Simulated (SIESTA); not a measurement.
# RbCl: 7 runs along one coordinate

System: RbCl (2 atoms in the cell).
Method: Kohn-Sham DFT of a periodic cell, PBEsol, PseudoDojo 0.4 standard, converted to PSML, no spin polarisation (SIESTA 5.4.2).

The 7 runs differ only in the geometry, by an even scaling of the cell at fixed fractional positions. The structure derives from an entry of the Crystallography Open Database.

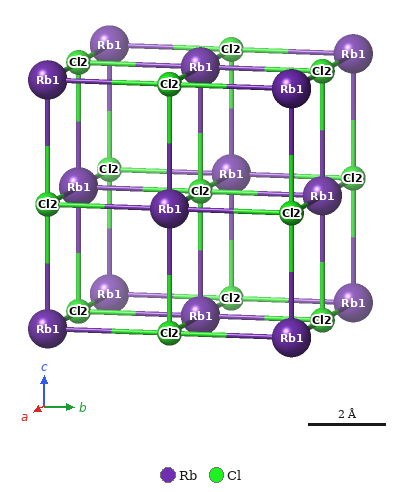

Figure 1. The structure of run 4 (ball-and-stick view of the cell 4 times as large as that of the calculation, set on its symmetry axes, seen slightly off an axis; atoms are numbered from 1 in the order of the input). An atom can appear more than once, as a periodic image.

### Input of run 4
```
SystemName                      RbCl
SystemLabel                     RbCl
NumberOfSpecies                 2
NumberOfAtoms                   2
%block ChemicalSpeciesLabel
  1  37 Rb
  2  17 Cl
%endblock ChemicalSpeciesLabel

LatticeConstant                 1.0 Ang
%block LatticeVectors
     0.0000000000     3.2740000000     3.2740000000
     3.2740000000     0.0000000000     3.2740000000
     3.2740000000     3.2740000000     0.0000000000
%endblock LatticeVectors
AtomicCoordinatesFormat         Fractional
%block AtomicCoordinatesAndAtomicSpecies
     0.0000000000     0.0000000000     0.0000000000  1  Rb
     0.5000000000     0.5000000000     0.5000000000  2  Cl
%endblock AtomicCoordinatesAndAtomicSpecies

%block kgrid.MonkhorstPack
    7   0   0  0.0
    0   7   0  0.0
    0   0   7  0.0
%endblock kgrid.MonkhorstPack
XC.Functional                   GGA
XC.Authors                      PBEsol
PAO.BasisSize                   DZP
PAO.EnergyShift                 0.003 Ry
Mesh.Cutoff                     800 Ry
OccupationFunction              FD
ElectronicTemperature           0.05 eV
MaxSCFIterations                120
SCF.MustConverge                false
SCF.Mixer.Method                Pulay
SCF.Mixer.Weight                0.25
SCF.Mixer.History               8
SCF.DM.Tolerance                5.0e-05
SCF.H.Tolerance                 1.0e-03 eV
WriteForces                     true
Charge.Mulliken                 end
Charge.Hirshfeld                end
Charge.Voronoi                  end
SaveRho                         true
SaveElectrostaticPotential      true
%block PAO.Basis
  Rb 5
  n=4 0 2
    4.197 0.000
  n=5 0 2
    9.500 0.000
  n=4 1 2
    5.129 0.000
  n=5 1 1
    9.500
  n=4 2 1
    7.000
%endblock PAO.Basis
```

Command:
```bash
siesta < RbCl.fdf > RbCl.out 2>&1
```

Run 6 has the same physical settings and fractional positions; its lattice vectors (Å) are:
```
   0.000000    3.317084    3.317084
   3.317084    0.000000    3.317084
   3.317084    3.317084    0.000000
```

### Results, with one run withheld

| run | volume per atom (Å³) | free energy per atom, from the lowest run given (meV) | pressure (GPa) | gap on the mesh (eV) |
| --- | --- | --- | --- | --- |
| 1 | 32.989 | 6.47 | 1.11 | 5.12 |
| 2 | 33.690 | 2.50 | 0.70 | 5.05 |
| 3 | 34.392 | 0.40 | 0.27 | 4.99 |
| 4 | 35.094 | 0.00 | −0.06 | 4.93 |
| 5 | 35.796 | 0.94 | −0.37 | 4.87 |
| 6 | 36.498 | ? | ? | ? |
| 7 | 37.200 | 6.70 | −0.91 | 4.76 |

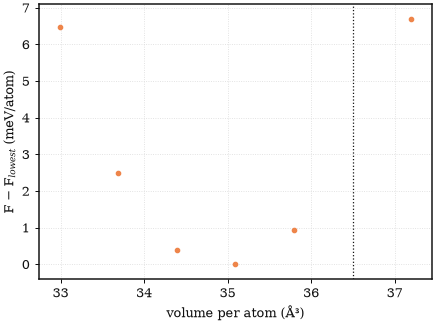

Figure 2. Free energy per atom of the runs given; the dotted line marks run 6.

Estimate the energy of run 6 from the others.

A cubic polynomial in V^(−2/3) (the Birch–Murnaghan form), fitted to the 6 runs given, misses them by at most 0.04 meV per atom. With x = V^(−2/3) − 0.09379 Å⁻², it reads F = −0.044887 + 226.34 x + 4.7772e+05 x² + 2.8379e+06 x³ (meV per atom). At run 6 it gives 3.26 meV per atom, and the run itself gives 3.22. The slope of the fit gives a pressure −dF/dV of −0.66 GPa there, and the run prints −0.66 GPa. The fit has its minimum at 34.948 Å³ per atom, where V d²F/dV² gives 17 GPa: the bulk modulus at this level, since symmetry fixes the shape and the positions. The gap on the mesh goes, without turning, from 5.12 eV in run 1 to 4.76 eV in run 7; run 6 has 4.82 eV. These are gaps of this functional on this mesh, which can miss the band edges; they aren't the measured gap.

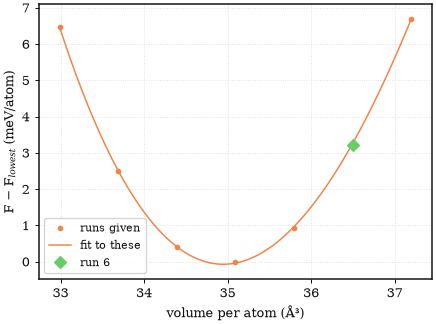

Figure 3. The fit and the withheld run.

### Some lines of the output (run 6)
```
[...]
outcell: Cell volume (Ang**3)        :     72.9961
stepf: Fermi-Dirac step function
siesta: Etot    =     -1184.384800
siesta: FreeEng =     -1184.384800
        iscf     Eharris(eV)        E_KS(eV)     FreeEng(eV)     dDmax    Ef(eV) dHmax(eV)
siesta: E_KS(eV) =            -1184.6738
siesta: E_KS - E_eggbox =     -1184.6738
siesta: Etot    =     -1184.673831
siesta: FreeEng =     -1184.673831
siesta:         Fermi =      -5.359473
siesta: Cell volume =         72.996050 Ang**3
    Orbital volume contribution        =           2.572881 eV
```

Notes: Points of doubt noted for this run: mulliken charges of long orbitals. With a small basis of atomic orbitals these values can differ much from converged plane-wave results.

Timing: 7 timed runs behind this (PBEsol single point; inputs of 2 atoms) took 37 to 52 s of wall time each (median 48 s), on one thread of AMD EPYC 7R43 (Zen 3). Launch command of the longest: `siesta RbCl.fdf > RbCl.out 2>&1`. The hosts were shared with other jobs, which can slow a run.
